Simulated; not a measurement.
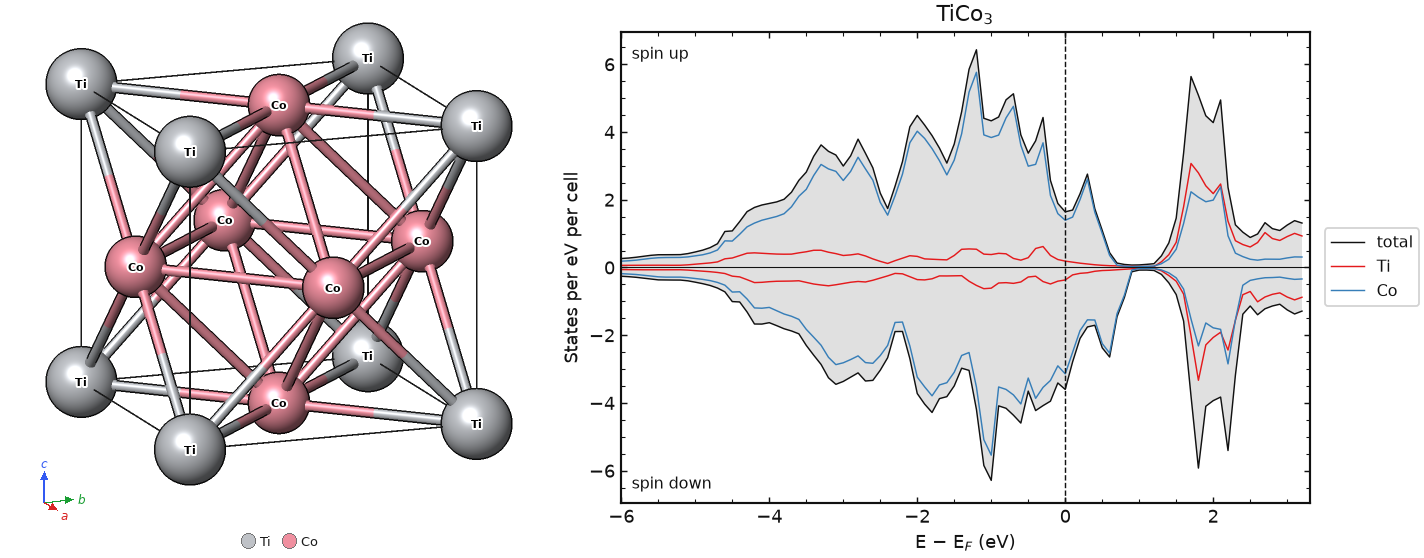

Density of states of TiCo3, space group Pm-3m (No. 221), 4 atoms in the cell, beside the structure. DFT PBEsol, scalar-relativistic, plane waves, PAW, spin-polarised, 12×12×12 k mesh. Energies are counted from the Fermi level. The partial curves are projected on Löwdin-orthogonalised atomic shells. Spin-down states are drawn negative.

It is a metal. The density of states at the Fermi level is about 5.2 per eV and cell (mean within 0.25 eV), or 1.3 per atom. By projected weight, the states within 0.3 eV of the Fermi level are Co (90 %). At the Fermi level spin up gives about 2 and spin down about 3.2 states per eV, a polarisation (up − down)/(up + down) of about −0.2. The two spin channels differ: the cell has a net moment of 0.7 μB, with spin up in the majority.

A run of the calculation behind this (4 atoms in its input, 2 SCF iterations) needed 66 s of wall time on one thread of Intel Xeon Platinum 8375C (Ice Lake), with a peak memory of 0.64 GiB. The host was shared, so the time is rough. The program was a development build.
